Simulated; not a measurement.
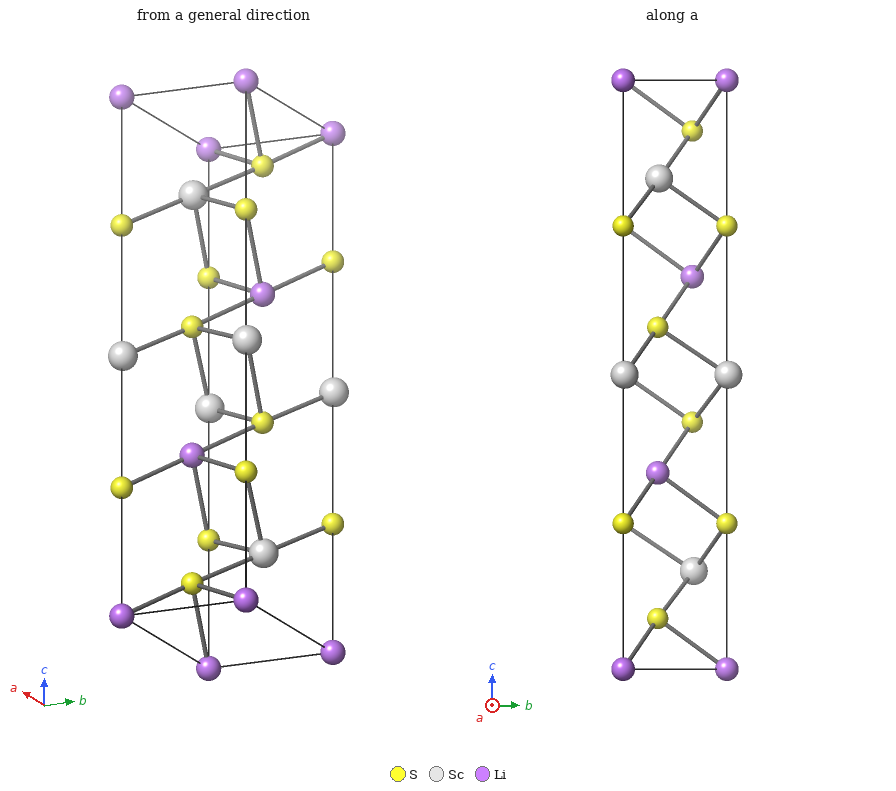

An orthographic ball-and-stick view of the structure, from a general direction and along the a axis. The parallelepiped is the drawn cell (a repeat of the simulation cell).

Connected in the drawing: Li–S up to 3.03 Å, S–Sc up to 3.22 Å (cut-off distances).

**What is the chemical formula?**

LiScS2. The cell holds 3 Li, 3 Sc, 6 S, counting shared atoms by their share.

**What extended units do the bonds make?**

With all bonds counted the structure is a three-dimensional framework. Leaving out the bonds to Li, what remains is ScS2 layers parallel to (001).

**Identify the parent structure behind the distortion.**

Strictly the space group is Cm (No. 8, within 0.01 Å). It is a distorted form of a rhombohedral (trigonal R) structure, space group R-3m (No. 166) within 0.25 Å: α-NaFeO₂ type.

The structure was taken from a structure listed in the Materials Project. The cell was then strained or its atoms displaced on purpose. It was the input of a calculation with the program.

Cost: the PBE single point behind this (4 atoms in its input) took 14 s (wall time) on one thread (processor not recorded). Launch command: `dft run input.yaml --threads 1 --pin off --max-ram 1331MiB --backend cpu --events-out ev --progress --plain --runs-dir out`. The program was a development build.
